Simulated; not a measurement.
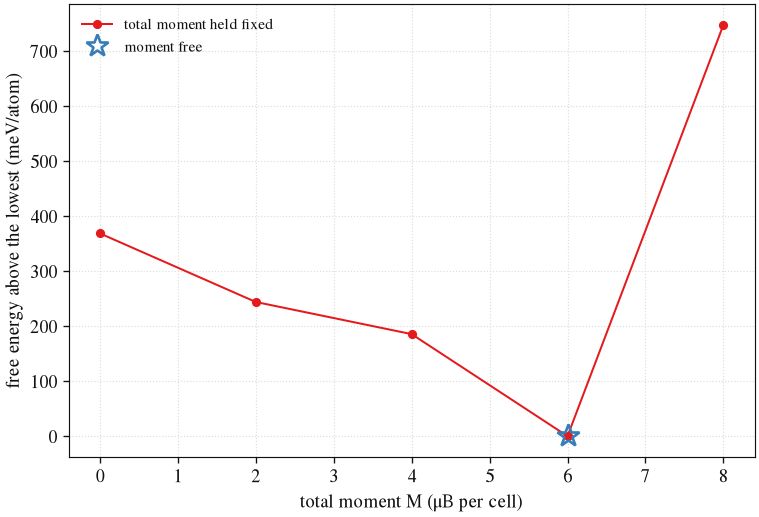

Fixed-spin-moment scan.
- system: CrF3 (R-3c, 8 atoms in the cell)
- method: DFT, PBEsol, PAW, plane waves, scalar-relativistic; cutoff 420 eV, 5×5×5 k-mesh, Gaussian smearing of 0.05 eV, collinear spins

**Which total moment is preferred in this cell?**

Among the held moments the energy is lowest at M = 6 μB. The best free run ends at M = 6.0 μB, level with the bottom of the curve. Antiparallel orders weren't tried, and these are the states found from these starts; lower ones may exist.

**How far does the point at M = 0 lie above the minimum?**

About 370 meV/atom. That run is non-magnetic, so this is the energy of forming the moments, not the difference to an antiparallel order, which the scan doesn't reach.

Timing: 7 timed runs behind this (inputs of 8 atoms) took 3 to 6.5 s of wall time each (median 5.7 s), on 2 threads (processor not recorded). The program was a development build.
